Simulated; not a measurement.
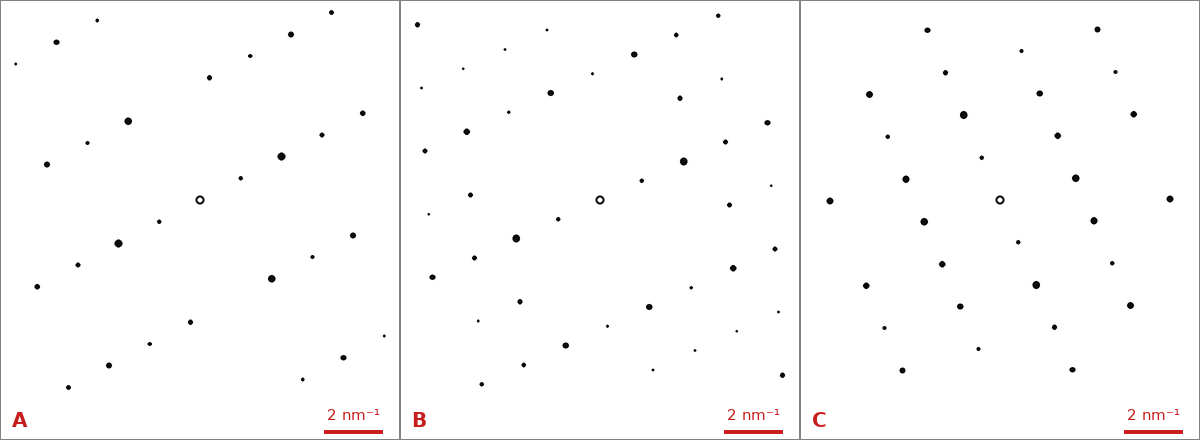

The patterns are kinematic simulations for 300 kV electrons (no multiple scattering; isotropic B = 0.5 Å²).

All three come from Ta2O5, space group C2/c (No. 15), a = 12.785 Å, b = 4.854 Å, c = 5.528 Å, β = 104.26°. Structure: the end point of a relaxation (final pressure about 5.4 GPa) with the program, DFT, PAW plane waves, pbe.

| atom | site | symmetry | x | y | z |
| --- | --- | --- | --- | --- | --- |
| Ta | 8f | 1 | 0.6396 | 0.7455 | 0.7629 |
| O | 4e | 2 | 0.0000 | 0.0940 | 0.7500 |
| O | 8f | 1 | 0.8919 | 0.5571 | 0.5314 |
| O | 8f | 1 | 0.7947 | 0.9272 | 0.8718 |

### Assign the zone axes [001], [010], [011] to A, B and C.

A is [010]: oblique net of 2 0 0 at d = 6.20 Å and 2 0 -2 (itself too weak to see) at d = 2.71 Å, at 79.1°. B is [001]: centred rectangular net of 2 0 0 at d = 6.20 Å and 1 1 0 (itself too weak to see) at d = 4.52 Å, at 68.6°. C is [011]: oblique net of 2 0 0 at d = 6.20 Å and 1 1 -1 at d = 3.62 Å, at 82.8°.

The run behind this (14 atoms in its input) took 2.9 min on 2 threads of Arm Neoverse V1, with a peak memory of 0.6 GiB. The command was `dft run input.yaml --threads 2 --pin off --max-ram 2560MiB --backend cpu --events-out ev --progress --plain --runs-dir out`. The host was shared, and the program was a development build.
